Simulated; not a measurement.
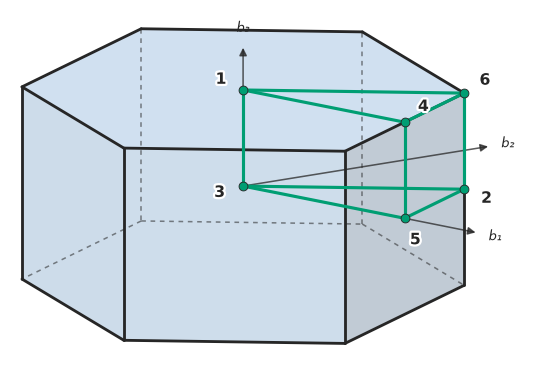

For AlP, the input geometry of an electronic-structure calculation (not necessarily at equilibrium): the first Brillouin zone of a primitive hexagonal lattice (hP; extended symbol hP2) is drawn with its special points numbered. Geometry calculated from the standardised cell; symmetry tolerance 0.002 Å.

a = 3.888 Å, b = 3.888 Å, c = 6.381 Å, α = 90.00°, β = 90.00°, γ = 120.00°.

Labels and path follow the convention of Hinuma et al. (2017), as computed by seekpath; the arrows show the directions of the reciprocal primitive vectors b₁, b₂, b₃, in which coordinates are given.

**Which special point is each number?**

```csv
no.,label,coordinates
1,A,"(0, 0, 1/2)"
2,K,"(1/3, 1/3, 0)"
3,Γ,"(0, 0, 0)"
4,L,"(1/2, 0, 1/2)"
5,M,"(1/2, 0, 0)"
6,H,"(1/3, 1/3, 1/2)"
```

A run of the PBE single point behind this (16 atoms in its input) needed 3 s on 4 threads of Arm Neoverse N1, with a peak memory of 0.64 GiB. The host was shared with other jobs. The program was a development build.
